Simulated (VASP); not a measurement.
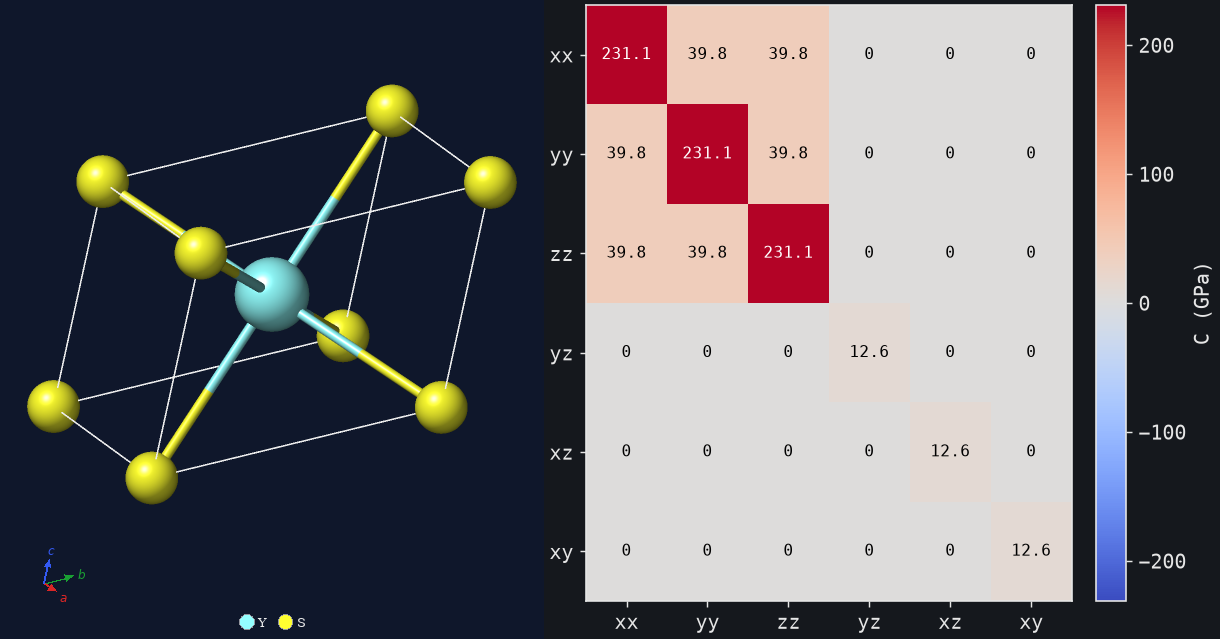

Computed with VASP 6.6.1: plane-wave DFT, collinear spins; elastic constants in Voigt order on the axes of the given cell. Level: PBEsol, collinear spin. The state reached is without moments.

```csv
setting,value
k mesh,10×10×10
occupations,Gaussian
smearing width,0.02 eV
potentials,"VASP PAW PBE potentials, recommended"
wave cutoff,520 eV
```

Structure:
```xyz
2
Lattice="0.0000 2.7294 2.7294 2.7294 0.0000 2.7294 2.7294 2.7294 0.0000" Properties=species:S:1:pos:R:3 pbc="T T T"
Y     2.7294    2.7294    2.7294
S     0.0000    0.0000    0.0000
```

Figure. Stiffness matrix in Voigt order for YS, space group Fm-3m (No. 225). The cell is drawn beside the plot.

All six eigenvalues of the matrix are positive (the least is 12.6 GPa), so the crystal is mechanically stable. Over all directions E runs from 36 to 219 GPa, a ratio of 6.0, a strong anisotropy. E is 219 GPa along x, y and z alike, and 36 GPa along the body diagonal x + y + z. The Hill averages are K = 104 GPa and G = 33 GPa; K/G = 3.18.

The PBEsol single point behind this (2 atoms in its input) took 21 min of wall time on one MPI rank of AMD EPYC 9R45 (Zen 5). The command was `mpirun -np 1 vasp_std > vasp.out`. The host was shared with other jobs.
